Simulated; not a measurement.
# BN: the cost of one run

All numbers are computed with the Python package of the program. Level of theory: DFT r2SCAN, plane waves, PAW.

### Step 1. Starting point

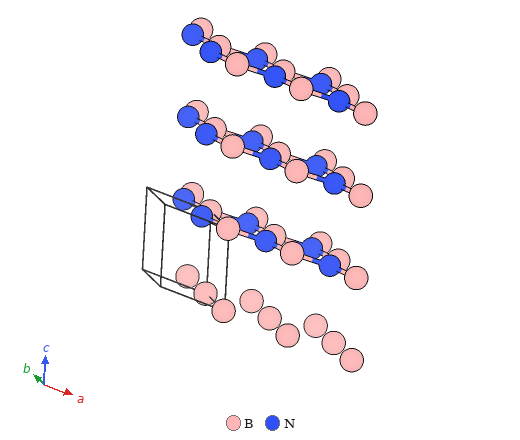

The structure that the script starts from, seen slightly off an axis (boron pink, nitrogen blue). 3×2×3 cells are drawn. Atoms on cell faces are repeated.

The script holds or builds the structure itself.

### Step 2. Script

The input, strain.py:

```python
'''Energy of BN under rhombohedral strain, ions carried with the cell.'''

import dft as az
import matplotlib.pyplot as plt
import numpy as np

vectors0 = np.array([
    [2.508041, 0.0, 0.0],
    [-1.246711, 2.176231, 0.0],
    [-0.630665, -1.088116, 3.02254],
])
sites = [
    ('B', (0.979643, 0.983499, 0.001806)),
    ('N', (0.668506, 0.332385, 0.984999)),
]


def make_crystal(cell):
    crystal = az.Crystal(lattice=az.Lattice.of(cell))
    for symbol, position in sites:
        crystal = crystal.atom(symbol, position)
    return crystal

# clamped ions: the fractional positions stay as typed
values = np.linspace(-0.01, 0.01, 7)
energies = []
for d in values:
    strain = d / 2 * (np.ones((3, 3)) - np.eye(3))
    cell = vectors0 @ (np.eye(3) + strain)
    base = (
        make_crystal(cell).calculation()
        .functional(az.Functional.R2SCAN)
        .basis(300)
        .mixing('msr1', ndim=12, beta=0.2)
        .occupations('gaussian', width=0.02)
        .kpoints(9, 9, 6)
    )
    report = base.run(threads=1).report
    energies.append(report['free_energy_ev'] / len(sites))
    print(f'd = {d:+.4f}  F = {energies[-1]:.5f} eV/atom')
energies = np.array(energies)

for value, e in zip(values, energies):
    print(f'strain {value:7.3f}   E - Emin = {1000 * (e - energies.min()):9.3f} meV/atom')
plt.figure(figsize=(4.5, 3))
plt.plot(values, 1000 * (energies - energies.min()), 'o-')
plt.xlabel('strain')
plt.ylabel('meV/atom')
plt.tight_layout()
plt.savefig('strain.png', dpi=100)
curvature = 2 * np.polyfit(values, energies, 3)[1]
volume = abs(np.linalg.det(vectors0)) / len(sites)
print(f'd2E/dd2 over the volume: {curvature / volume * 160.21766:.1f} GPa')
```

### Step 3. The run

The run is started by

```console
$ python strain.py
```

Q: Estimate wall time and peak memory on 1 thread of Arm Neoverse V2, shared host.

About 25 s, with a peak of 0.39 GiB.
